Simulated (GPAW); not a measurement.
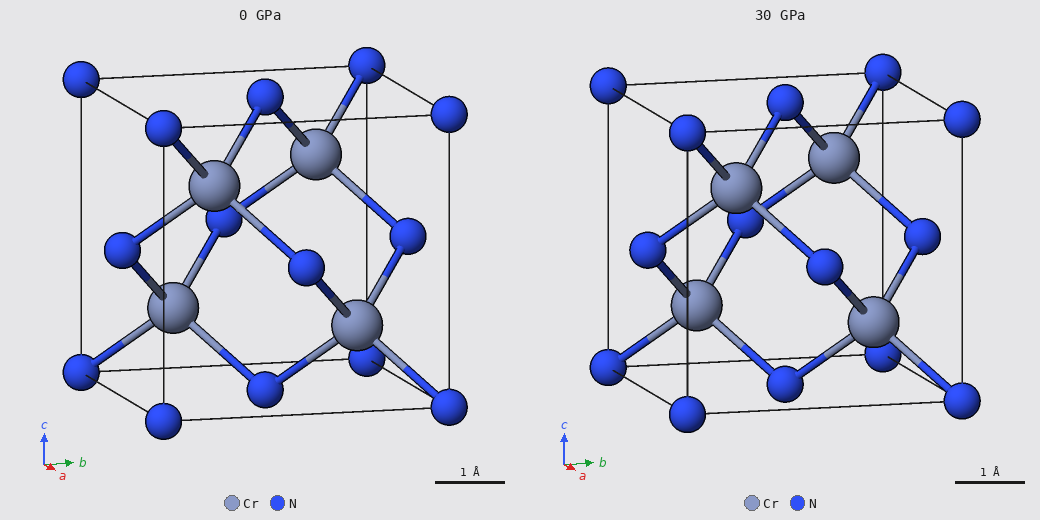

CrN, zinc blende type, space group F-43m (No. 216), relaxed (cell and atoms) under a series of hydrostatic pressures; the conventional cell is drawn at the lowest and the highest, to one scale (sticks follow a distance rule). The start was a structure listed in the Materials Project. It needn't be the stable form of this composition.

Alike in all runs: GPAW 26.7.0; functional PBEsol; potentials PAW data sets generated in the run's folder for this functional; cutoff 800 eV; k mesh 10 × 10 × 10 on the run's cell of 2 atoms; occupations fermi-dirac, width 0.05 eV; collinear spin, ferromagnetic start; no spin-orbit coupling.

```tsv
pressure (GPa)	volume (Å³/atom)	a (Å)	moment (μB/atom)
0.0	10.378	4.362	0.91
2.0	?	?	?
4.8	10.154	4.331	0.86
10.0	9.929	4.299	0.81
19.8	9.551	4.243	0.68
29.7	9.230	4.195	0.55
```

**What equation of state do the given rows imply, and what volume does it predict for the missing row?**

The fit gives V0 = 10.38 Å³/atom, B0 = 207 GPa and B0′ = 3.4, which puts the volume at 2.0 GPa at 10.28 Å³/atom. The run gave volume 10.287 Å³/atom; a 4.350 Å; moment 0.90 μB/atom.

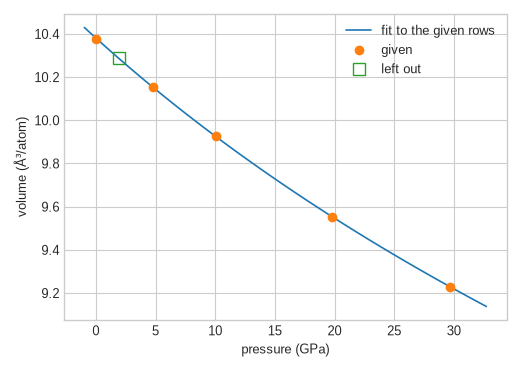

Volume against pressure, with the fit. The structure was kept in its own symmetry, so a change to another phase within this range wouldn't be seen.

Caveat: each step starts from the last one's moments, so a moment once lost doesn't come back; later steps reuse the first step's grids; only a ferromagnetic start was run, and an antiferromagnetic order may lie lower in energy; a cell with one magnetic atom can't hold antiferromagnetic order, which such compounds often take.

Timing: 6 timed runs behind this (PBEsol cell relaxation; inputs of 2 atoms) needed 91 s to 1.8 min of wall time each (median 1.7 min), on one thread of Arm Neoverse V2. The hosts were shared with other jobs, which can slow a run.
